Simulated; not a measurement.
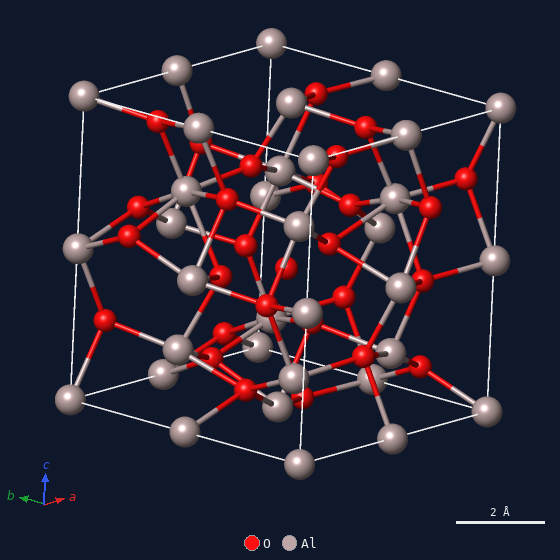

The crystal in a ball-and-stick representation, seen from a general direction. The lines enclose the supercell; boundary atoms appear with their images. The host is Al$_{2}$O$_{3}$, in a cell of 40 sites, and the cell carries a charge of +2.

Where does the cell differ from the host, and how?

Oxygen on an aluminium site (an antisite). It has no bonds drawn to it. Some metal-metal contacts may not be counted.

Method used: DFT PBEsol, scalar-relativistic, plane waves, PAW. It ran with a kinetic-energy cutoff of 420 eV, 2×2×2 k-mesh, Gaussian smearing of 0.01 eV, collinear spins.

Does the defective cell carry a moment?

Yes, a net moment of 1.0 μB per cell in this solution.

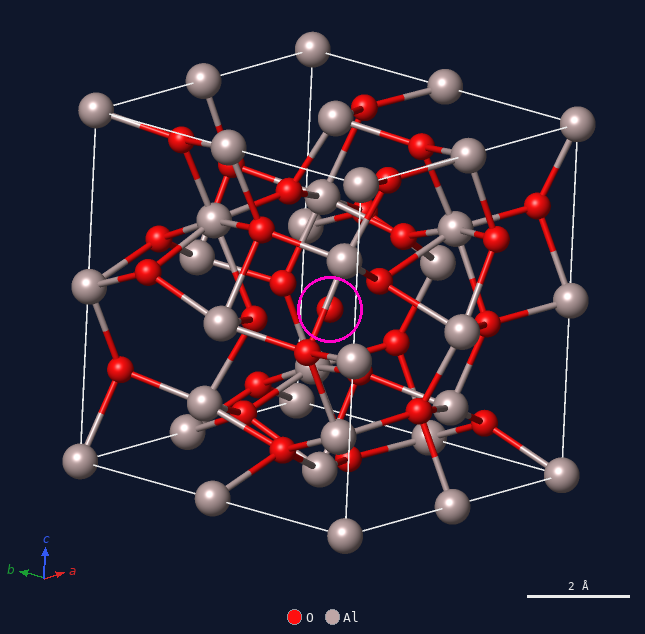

The same cell with a ring at the defect's site.

The atoms were relaxed in the host's cell with DFT PBEsol, scalar-relativistic, plane waves, PAW.

Time and hardware: the PBEsol relaxation behind this (40 atoms in its input) took 2.7 min (wall time) on 4 threads of Intel Xeon at 2.5 GHz (Skylake/Cascade Lake), with a peak memory of 1.2 GiB. The machine was shared, and the program was a development build.
